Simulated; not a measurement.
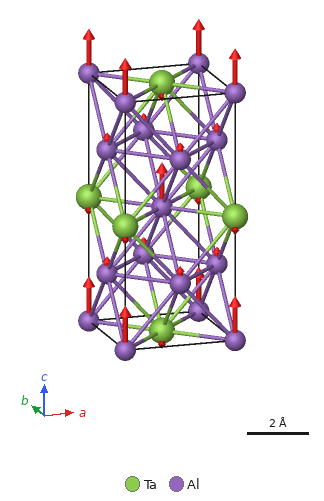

Normal modes of a crystal of TaAl₃, space group I4/mmm (No. 139), at the zone centre. The optical levels lie at 164, 207 (×2), 286, 313, 334 (×2), 359 (×2) cm⁻¹. One mode is drawn. Displacements are drawn as red arrows; their common scale and sign are arbitrary. The picture is a ball-and-stick view of the conventional cell (2 times the calculation's cell), seen slightly off an axis. Lengths and directions refer to the drawn axes.

All numbers below come from DFT PBEsol, scalar-relativistic, plane waves, PAW. Set-up: plane-wave cutoff 420 eV; k-point mesh 16 × 16 × 16; occupations fermi dirac; smearing width 0.15 eV; no spin polarisation.

The frequencies depend somewhat on the k-mesh and the smearing.

Question: To which level does it belong?

Answer: The level at 164 cm⁻¹. This is the A₂u mode, the lowest optical level, infrared-active by symmetry. The Al (2a) and Al (4d) sublattices move against the Ta sublattice, along c; the kinetic energy is shared as Al 77 %, Ta 23 %. In this calculation the crystal has no gap, so free carriers would screen its infrared response.

Timing: a run of the PBEsol phonon calculation behind this took 7.4 min of wall time on one thread of Arm Neoverse V1, with a peak memory of 2.1 GiB. Command: `dft run input.yaml --threads 1 --pin off --max-ram 3072MiB --backend cpu --events-out ev --progress --plain --runs-dir out`. The host was shared, so the time is rough. The program was a development build.
